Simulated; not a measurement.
BAs: several calculations on one system

Part 1: Scan

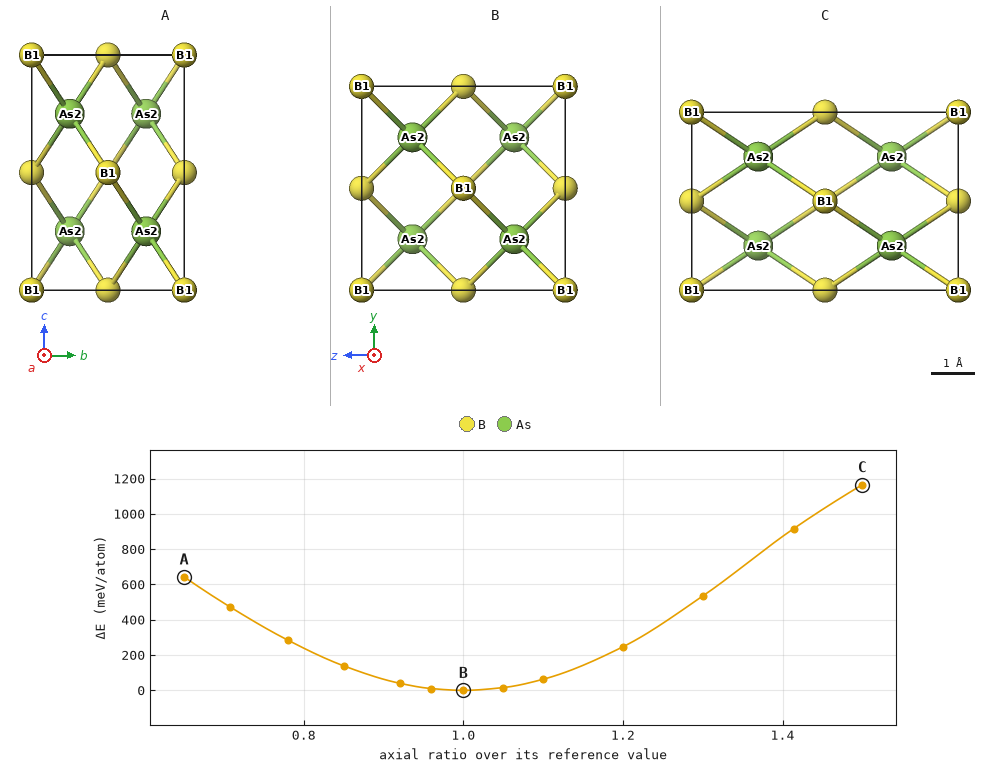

A crystal of BAs (F-43m): the ratio of the cell's length along z to its lengths across, counted as 1 for the reference, is changed at fixed volume (a tetragonal or Bain path), with the atoms kept at their fractional coordinates. x, y and z are the Cartesian axes of the input. The lettered frames are marked on the plot. Style: ball-and-stick. Shown: the conventional cell (4 times the calculation's cell), along the a axis. Lengths and directions refer to the drawn axes.

These are results of an electronic-structure code, DFT r2SCAN, scalar-relativistic, plane waves, PAW, not measurements. Settings: plane-wave cutoff 500 eV; k-point mesh 12 × 12 × 12; occupations gaussian; smearing width 0.05 eV; no spin polarisation. Energies (free energies at the smearing named) are counted from the cell as listed in its source, which wasn't relaxed.

**What does the scan show?**

The lowest computed point lies at the relative ratio 1.00 (0 meV/atom). The unrelaxed reference is under a pressure of 0.6 GPa. The distortion takes the space group from F-43m to I-4m2. At the relative ratio 1.50 the cell of the drawing goes a 4.777 → 4.173 Å, b 4.777 → 6.260 Å, c 4.777 → 4.173 Å. The band gap on the mesh, 1.38 eV in the reference, closes at 0.65, 0.707, 0.78, 0.85, 1.20, 1.30, 1.414, 1.50.

Part 2: Scan

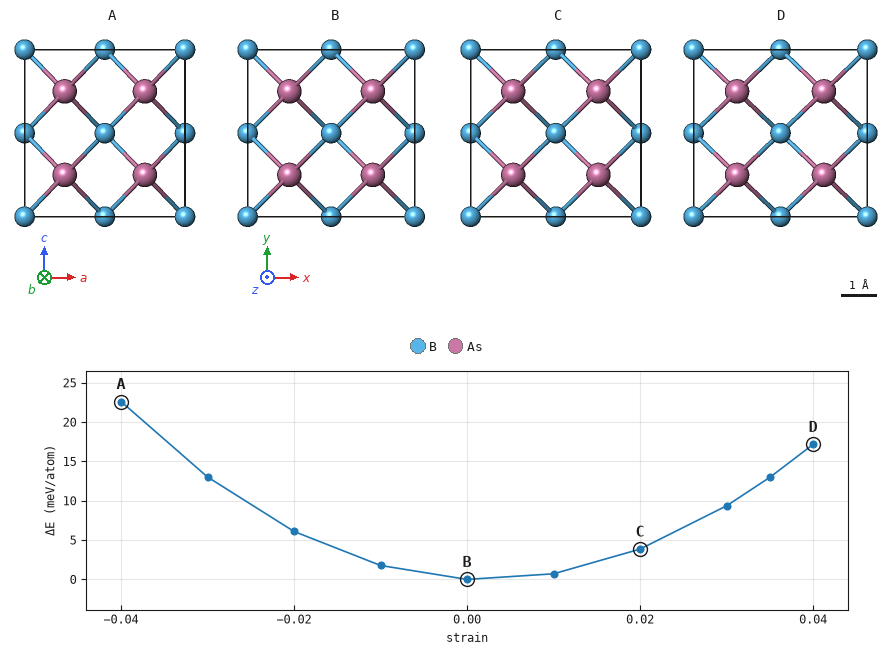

Solid BAs (F-43m): the cell is strained along x alone, with the atoms kept at their fractional coordinates. x, y and z are the Cartesian axes of the input. The lettered frames are marked on the plot. A ball-and-stick model of the conventional cell (4 times the calculation's cell), seen along the b axis. Lengths and directions refer to the drawn axes.

Level of theory: DFT r2SCAN, scalar-relativistic, plane waves, PAW. Set-up: plane-wave cutoff 500 eV; k-point mesh 10 × 10 × 10; occupations gaussian; smearing width 0.05 eV; no spin polarisation. Energies (free energies at the smearing named) are counted from the cell as listed in its source, which wasn't relaxed.

What does the scan show?

Of the computed points the lowest is at the strain 0.00, 0.0 meV/atom. The end points stand at 22.6 meV/atom (−0.04) and 17.2 meV/atom (0.04). The unrelaxed reference is under a pressure of 0.6 GPa, which tilts the curve. The distortion takes the space group from F-43m to I-4m2. At the strain −0.04 the cell of the drawing goes a 4.777 → 4.586 Å.

Part 3: Vibrations

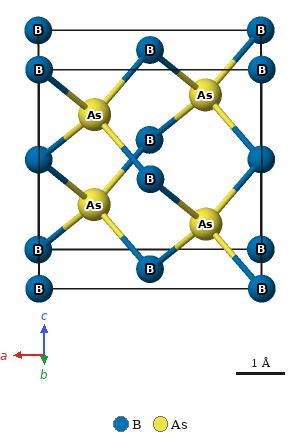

Lattice vibrations of crystalline BAs, space group F-43m (No. 216), at the zone centre. Style: ball-and-stick. Shown: the conventional cell (4 times the calculation's cell), from a free direction. Lengths and directions refer to the drawn axes.

The calculation used DFT LDA, scalar-relativistic, plane waves, PAW.

The input:
```yaml
crystal:
  lattice:
    - [0.0, 2.3660397155, 2.3660397155]
    - [2.3660397155, 0.0, 2.3660397155]
    - [2.3660397155, 2.3660397155, 0.0]
  atoms:
    - { symbol: B, position: [0.0, 0.0, 0.0] }
    - { symbol: As, position: [0.25, 0.25, 0.25] }
basis:
  ecutwfc: 420
kpoints:
  mp_grid: { grid: [10, 10, 10] }
hamiltonian:
  xc: lda
scf:
  occupations: { method: fixed }
output:
  eigenvalues: true
phonons:
  method: dfpt
  dielectric: true
  rigid_motions: translations
  raman: true
  eigenvectors: true
```

Launched with:
```bash
dft run input.yaml --threads 1 --pin off --max-ram 3072MiB --backend cpu --events-out ev --progress --plain --runs-dir out
```

Frequencies are those without the non-analytic (LO–TO) term.

List the optical modes.

The calculation's cell holds 2 atoms, so there are 3 optical modes, in 1 level. The optical modes span T₂. No level is unstable.

| level | symmetry | frequency (cm⁻¹) | activity |
| --- | --- | --- | --- |
| 1 | T₂ | 700 | infrared- and Raman-active |

The modes drawn as arrows (one member of each degenerate set):

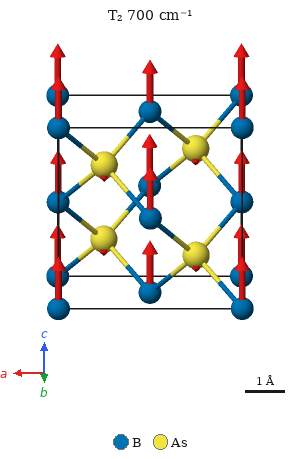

Part 4: Softest mode

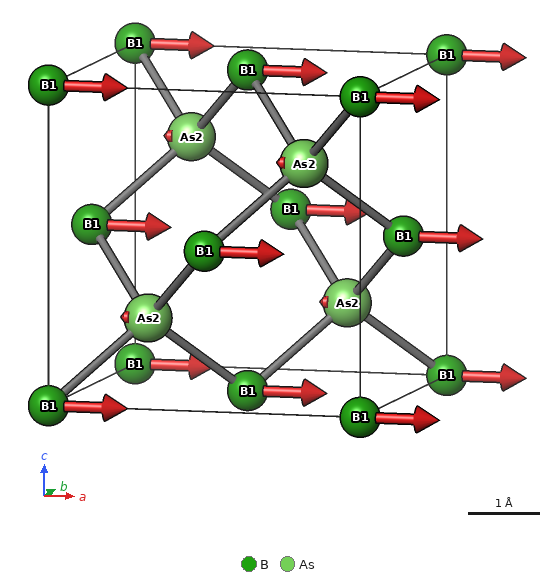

The lowest optical mode of crystalline BAs relaxed at 16 GPa, space group F-43m (No. 216), at the zone centre. Displacements are drawn as red arrows; their common scale and sign are arbitrary. A ball-and-stick model of the conventional cell (4 times the calculation's cell), seen slightly off an axis. Lengths and directions refer to the drawn axes.

Method: DFT LDA, scalar-relativistic, plane waves, PAW.

Input file:
```yaml
crystal:
  lattice:
    - [0.0, 2.2956829298, 2.2956829298]
    - [2.2956829298, 0.0, 2.2956829298]
    - [2.2956829298, 2.2956829298, 0.0]
  atoms:
    - { symbol: B, position: [0.0, 0.0, 0.0] }
    - { symbol: As, position: [0.75, 0.75, 0.75] }
basis:
  ecutwfc: 420
kpoints:
  mp_grid: { grid: [10, 10, 10] }
hamiltonian:
  xc: lda
scf:
  occupations: { method: fixed }
output:
  eigenvalues: true
phonons:
  method: dfpt
  dielectric: true
  rigid_motions: translations
  eigenvectors: true
```

Launched with:
```bash
dft run input.yaml --threads 1 --pin off --max-ram 3072MiB --backend cpu --events-out ev --progress --plain --runs-dir out
```

Frequencies are those without the non-analytic (LO–TO) term.

> Is the structure stable against all modes at this point?

Yes: this softest mode has a real frequency, and so have all others here. That speaks for this wave vector alone: the rest of the zone isn't judged here. This is the T₂ mode (triply degenerate; one member of the set is drawn) at 95.0 meV, the only optical level, infrared- and Raman-active by symmetry. The B sublattice moves against the As sublattice, along a; the kinetic energy is shared as B 87 %, As 13 %. Its infrared intensity is 4.7 (D/Å)²/amu for the set. The value is the transverse one; the longitudinal partner lies at 776 cm⁻¹.

Wall-clock times, where recorded: r2SCAN single point (23 runs, 2 atoms), 14 to 43 s each; LDA phonon run (2 runs), 65 s to 2 min each. They ran on one thread of AMD EPYC (Zen 3) or Intel Xeon at 2.5 GHz (Skylake/Cascade Lake). The times give a sense of scale, and aren't a controlled comparison. The hosts were shared, and the program was a development build.
